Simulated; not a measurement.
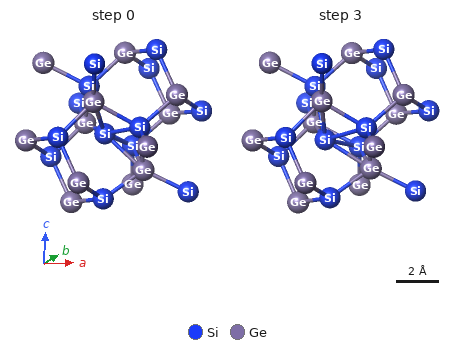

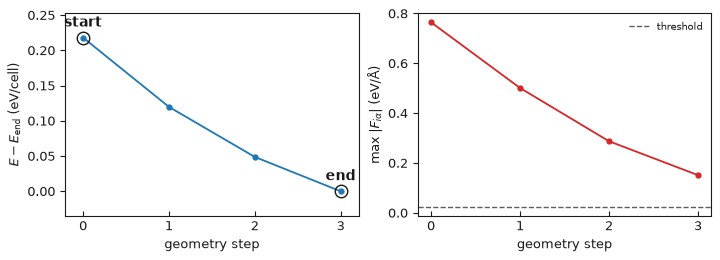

First and last geometry of a relaxation of a defect cell of composition Si25Ge24 (cell charge +1), with the history of the run. The picture is a ball-and-stick view of the atoms within 5.0 Å of the atom that moves most (axes of the cell of the calculation (origin shifted)), seen slightly off an axis.

Case: Si interstitial, charge +1, atoms relaxed at the host's cell.

Method: DFT PBE, scalar-relativistic, plane waves, PAW. Set-up: plane-wave cutoff 420 eV; k-point mesh 2 × 2 × 2; occupations gaussian; smearing width 0.02 eV; mesh shifted by (0.5, 0.5, 0.5); collinear spin; atoms relaxed in a fixed cell; force threshold 0.025 eV/Å; at most 45 steps.

What do the curves and the structures tell?

The run was cut off at its time limit before it had confirmed the relaxation, so the last structure need not be the relaxed one. The atom that moves furthest is a Si atom (0.44 Å along [−1 −1 −1]). By element the largest moves are Si 0.44 Å, Ge 0.08 Å. The lattice vectors keep their values. Near-neighbour distances that change, for instance: Si–Si 3.205 → 2.863 Å, Si–Si 2.439 → 2.656 Å, Ge–Si 2.546 → 2.497 Å, Ge–Si 2.423 → 2.460 Å. Among the angles between lasting bonds that change: Si–Si–Ge 151.2° → 132.5°, Si–Ge–Si 162.2° → 174.3°, Si–Ge–Si 80.3° → 69.2°. Over 3 geometry steps the energy falls by 0.218 eV per cell of the calculation. Largest force component: 0.76 eV/Å at the start, 0.15 eV/Å at the end. The run took 14 min on 4 threads of Arm Neoverse V1, with other jobs on the host, peak memory 4.7 GiB.

Limits of the set-up: the cell is charged, on a uniform background, and energies carry no finite-size correction.
